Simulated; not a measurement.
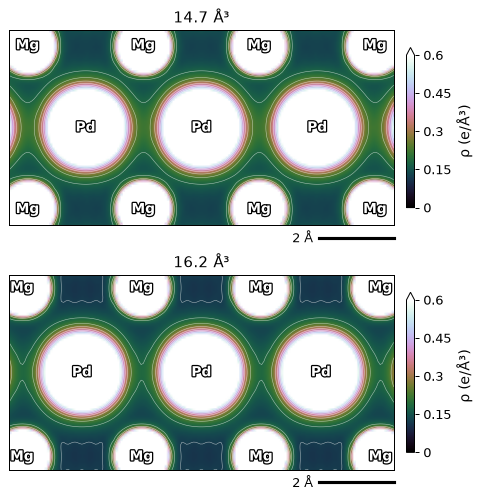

MgPd. The valence pseudo-density of cells scaled evenly to different volumes (given per atom above each panel), on the (011) plane of each (indices in the axes of the cell below), at one length scale and on one colour scale.

The calculation used DFT PBE, scalar-relativistic, plane waves, PAW.

In a PAW calculation such maps are meaningful between the atoms, not at the nuclei.

The largest cell:

```
CELL_PARAMETERS angstrom
3.18606 0.00000 0.00000
0.00000 3.18606 0.00000
0.00000 0.00000 3.18606
ATOMIC_POSITIONS crystal
Mg 0.00000 0.00000 0.00000
Pd 0.50000 0.50000 0.50000
```

| volume (Å³/atom) | Mg–Pd contact in the plane (Å) | ρ at its midpoint (e/Å³) | pressure (GPa) | 
| --- | --- | --- | --- |
| 14.72 | 2.674 | 0.246 | 10.9 | 
| 15.78 | 2.737 | ? | ? | 
| 16.17 | 2.759 | 0.214 | 0.0 | 

Estimate the missing row, and compare with the calculation.

Over the known rows ln ρ falls by 1.64 per Å of Mg–Pd distance (the line through the two), which gives 0.222 e/Å³ at 2.737 Å; the calculation gives 0.222 e/Å³. For the pressure, a straight line in volume between the neighbouring rows gives 2.9 GPa; the calculation gives 2.4, lower because pressure rises ever faster on compression.

Wall time of the runs with 2 atoms in the input: PBE single point (2 runs), 8.5 to 8.9 s each on one thread of Intel Xeon at 2.5 GHz (Skylake/Cascade Lake); PBE cell relaxation, 16 s on one thread of Arm Neoverse V1. Each time covers all that its run computed. The hosts were shared, and the program was a development build.
